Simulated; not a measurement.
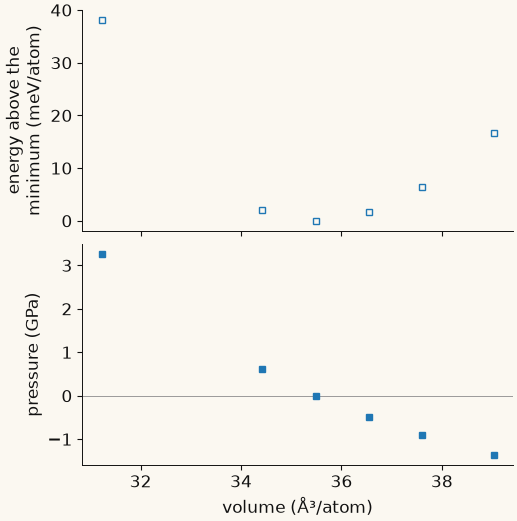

The picture above shows the energy above the minimum and pressure against volume for CsCl, space group Pm-3m (No. 221).

The given structure:
```yaml
crystal:
  lattice:
    - [4.14018, 0.00000, 0.00000]
    - [0.00000, 4.14018, 0.00000]
    - [0.00000, 0.00000, 4.14018]
  atoms:
    - { symbol: Cs, position: [0.00000, 0.00000, 0.00000] }
    - { symbol: Cl, position: [0.50000, 0.50000, 0.50000] }
```

Computed with an electronic-structure code: third-order Birch-Murnaghan fit to density functional energies at scaled volumes of the given relaxed cell, shape and atoms relaxed at each volume (as far as symmetry leaves them free); energies count from the fitted minimum; plane waves with PAW datasets, Γ-centred k mesh. Level: r2SCAN, no spin polarisation.

- wave cutoff: 500 eV
- k mesh: 6×6×6
- occupations: Gaussian
- smearing width: 0.02 eV

The points at volume 32.290 Å³/atom and 33.354 Å³/atom are left out of the plot. What values does the calculation give there?

| volume (Å³/atom) | energy above the minimum (meV/atom) | pressure (GPa) |
| --- | --- | --- |
| 32.290 | 20.0 | 2.21 |
| 33.354 | 8.3 | 1.33 |

Wall time of the runs with 2 atoms in the input, where recorded: r2SCAN single point (7 runs), 2.7 to 3.7 s each; r2SCAN cell relaxation, 11 s. They ran on one thread of Arm Neoverse V2. The times give a sense of scale, and aren't a controlled comparison. The hosts were shared with other jobs. The program was a development build.
